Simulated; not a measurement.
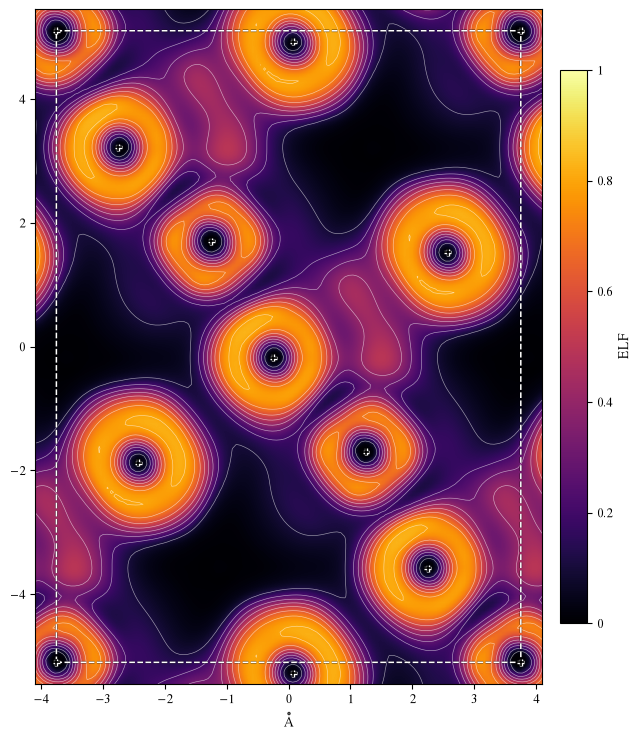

The electron localisation function on a plane through atoms (crosses mark nuclei in the plane).

All numbers below come from DFT PBE, scalar-relativistic, plane waves, PAW.

Candidates:
A. SiC, a = 3.09 Å, b = 3.09 Å, c = 5.07 Å, α = 90.00°, β = 90.00°, γ = 120.00°. Space group P6₃mc; changed on purpose from its base cell (all atoms moved at random, sigma 0.02 A a component, cell strained at random, sigma 0.1; relaxed back).
B. W3N4, a = 5.89 Å, b = 5.89 Å, c = 7.50 Å, α = 90.00°, β = 90.00°, γ = 120.00°. Space group R3m.

### Which candidate gave the map?

Candidate B: W3N4 on the (110) plane of the conventional cell, which holds W and N. W–N (2.14 Å): the ELF peaks at about 0.80 in the valence shell of N, 0.6 Å from its nucleus, and is about 0.15 at the midpoint.

Run time: one of the runs behind this, the PBE cell relaxation (4 atoms in its input), took 32 s on 2 threads of Intel Xeon 6975P-C (Granite Rapids), with a peak memory of 0.55 GiB. The host was shared, and the program was a development build.
